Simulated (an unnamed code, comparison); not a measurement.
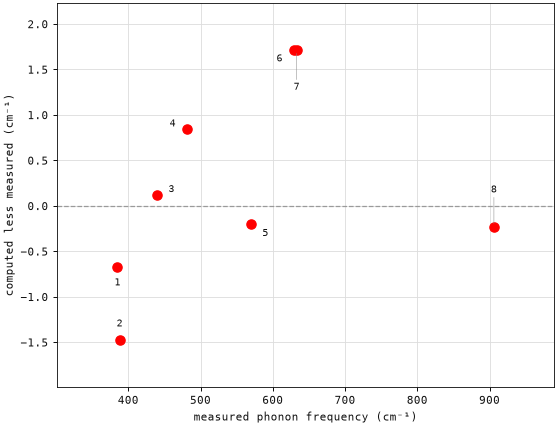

The plot gives the computed comparison of calculated and measured values of the phonon frequency for Al₂O₃ (corundum), space group R-3c (No. 167). The deviations are plotted against the measured values. Points: 1 = Eu no.1; 2 = Eu no.1 (LO); 3 = Eu no.2; 4 = Eu no.2 (LO); 5 = Eu no.3; 6 = Eu no.3 (LO); 7 = Eu no.4; 8 = Eu no.4 (LO).

The given structure:
```yaml
crystal:
  lattice:
    - [2.38025, 1.37424, 4.33187]
    - [-2.38025, 1.37424, 4.33187]
    - [0.00000, -2.74848, 4.33187]
  atoms:
    - { symbol: Al, position: [0.35216, 0.35216, 0.35216] }
    - { symbol: Al, position: [0.14784, 0.14784, 0.14784] }
    - { symbol: Al, position: [0.64784, 0.64784, 0.64784] }
    - { symbol: Al, position: [0.85216, 0.85216, 0.85216] }
    - { symbol: O, position: [0.55668, 0.94332, 0.25000] }
    - { symbol: O, position: [0.25000, 0.55668, 0.94332] }
    - { symbol: O, position: [0.94332, 0.25000, 0.55668] }
    - { symbol: O, position: [0.44332, 0.05668, 0.75000] }
    - { symbol: O, position: [0.75000, 0.44332, 0.05668] }
    - { symbol: O, position: [0.05668, 0.75000, 0.44332] }
```

Calculation (unnamed code): density functional and related methods for the ideal system with static nuclei, beside a published experiment.

| setting | value |
| --- | --- |
| method | r2SCAN |
| wave cutoff | 500 eV |
| k mesh | 6x6x6 |

The measurement: infrared reflectance with oscillator fit; bulk crystal.

Where a cell is printed it is the start; the values come from the cell relaxed at the level named.

> How well does the calculation follow the measurement?

The mean deviation, computed less measured, is 0.2 cm⁻¹ and the mean absolute deviation 0.9 cm⁻¹.

Note: about the measurement of Eu no.1: fit to r-plane substrate reflectance at 45° p-polarization; weak mode, TO-LO splitting smaller than the damping; same symmetry and rank, transverse mode with dipole perpendicular to c; weak in both; about the measurement of Eu no.1 (LO): fit to r-plane substrate reflectance at 45° p-polarization; weak mode, TO-LO splitting smaller than the damping; same symmetry and rank, longitudinal partner; small TO-LO splitting in both; about the measurement of Eu no.2: oscillator fit to r-plane substrate reflectance at 45° p-polarization; same symmetry and rank, transverse mode with dipole perpendicular to c; about the measurement of Eu no.2 (LO): oscillator fit to r-plane substrate reflectance at 45° p-polarization; same symmetry and rank, longitudinal level with dipole perpendicular to c; about the measurement of Eu no.3: oscillator fit to r-plane substrate reflectance at 45° p-polarization; same symmetry and rank, transverse mode with dipole perpendicular to c; about the measurement of Eu no.3 (LO): oscillator fit to r-plane substrate reflectance at 45° p-polarization; same symmetry and rank, longitudinal level with dipole perpendicular to c; about the measurement of Eu no.4: oscillator fit to r-plane substrate reflectance at 45° p-polarization; same symmetry and rank, transverse mode with dipole perpendicular to c; about the measurement of Eu no.4 (LO): oscillator fit to r-plane substrate reflectance at 45° p-polarization; same symmetry and rank, longitudinal level with dipole perpendicular to c.

Notes kept with the whole set of runs made for this paper; some concern runs or levels that aren't shown here:
- Warning in the output of PBE, cutoff lowered to 240 eV gamma on 6×6×6: Warning: basis.ecutwfc = 240 eV is below the records' recommended 420 eV, and the density's cutoff is lower with it unless basis.ecutrho_ratio is high enough to keep the records' density cutoff: compare with a run at a higher cutoff
- Warning in the output of PBE, coarse k mesh gamma on 3×3×3: WARN: field response: ε∞ stands inside a basis, on 4×4×4 points; the force constants stand on the 3×3×3 k-mesh, whose period is 13.34 times the interband length at k = (0.0000, 0.0000, 0.0000), direct gap 5.851 eV, under 14: take them and everything formed from them as unconverged, and compare with a denser kpoints.mp_grid
- The levels marked 'coarse k mesh' or 'cutoff lowered' are unconverged on purpose, to show what the saving costs.
- The runs used are flagged as follows: the cutoff lies below the one recommended for the datasets (PBE, cutoff lowered to 240 eV gamma on 6×6×6); the k mesh is coarse for the response to a field (PBE, coarse k mesh gamma on 3×3×3).

Cost: 14 of the runs behind this (unnamed code) took 4.2 s to 9 min of wall time each (median 36 s), on 1 to 4 threads of various Arm Neoverse and Intel Xeon processors. Among them: r2SCAN cell relaxation (10 atoms), 9.4 s on 4 threads; PBE+D3(BJ) cell relaxation (10 atoms), 12 s on 4 threads; PBE cell relaxation (3 runs, 10 atoms), 4.2 to 44 s each on 1 to 2 threads; PBE phonon run (3 runs), 83 s to 9 min each on 1 to 2 threads; r2SCAN phonon run, 4.7 min on 4 threads. Launch command of the longest: `dft run input.yaml --threads 2 --pin off --max-ram 5120MiB --backend cpu --events-out ev --progress --plain --runs-dir out`. The times give a sense of scale, and aren't a controlled comparison. The hosts were shared, so the times are rough. The unnamed code was a development build.
